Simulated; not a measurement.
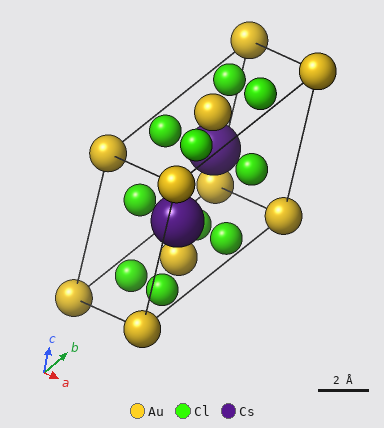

The image is a spheres-only drawing of a crystal, viewed slightly off an axis. Thin lines show the simulation cell, with boundary atoms drawn in all their periodic places.

```yaml
crystal:
  lattice:
    - [0.00000, 7.40523, 0.00000]
    - [7.40523, 0.00000, 0.00000]
    - [3.70262, 3.70262, -5.38470]
  atoms:
    - { symbol: Au, position: [0.50000, 0.50000, 0.00000] }
    - { symbol: Cl, position: [0.22500, 0.22500, 0.55000] }
    - { symbol: Cl, position: [0.77500, 0.77500, 0.45000] }
    - { symbol: Cs, position: [0.75000, 0.25000, 0.50000] }
    - { symbol: Cs, position: [0.25000, 0.75000, 0.50000] }
    - { symbol: Cl, position: [0.27300, 0.27300, 0.00000] }
    - { symbol: Cl, position: [0.27300, 0.72700, 0.00000] }
    - { symbol: Cl, position: [0.72700, 0.72700, 0.00000] }
    - { symbol: Cl, position: [0.72700, 0.27300, 0.00000] }
    - { symbol: Au, position: [0.00000, 0.00000, 0.00000] }
```

Level of theory and settings: unnamed code, DFT, PAW plane waves, PBE, plane waves up to 420 eV, k-point mesh 4×4×5, Gaussian smearing of 0.16 eV, no spin polarisation.

### State the Bader charges by element.

Cs +0.88 e; Au +0.46 to +0.68 e; Cl -0.53 to -0.46 e.

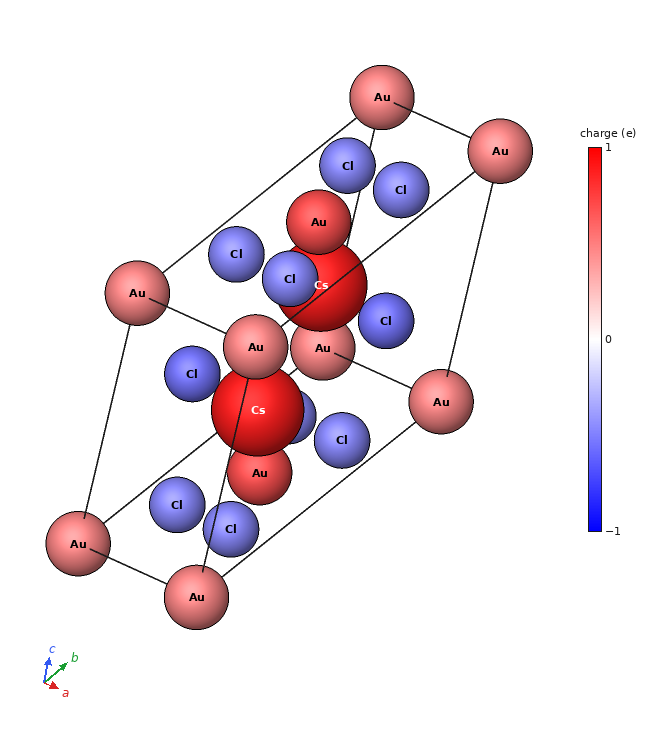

The atoms coloured by those charges.

Note that this is a structure as deposited in the Crystallography Open Database, scaled to 103.1 % of the listed volume, and that it hasn't been relaxed. The program was used for an electronic-structure calculation on it.

At this level of theory the cell isn't at rest (force components up to 1.0 eV/Å), so its distances can differ from those at equilibrium, the more so the softer the solid.

Timing: the run behind this (10 atoms in its input) took 3.2 min (wall time) on one thread (processor not recorded). The program was a development build.
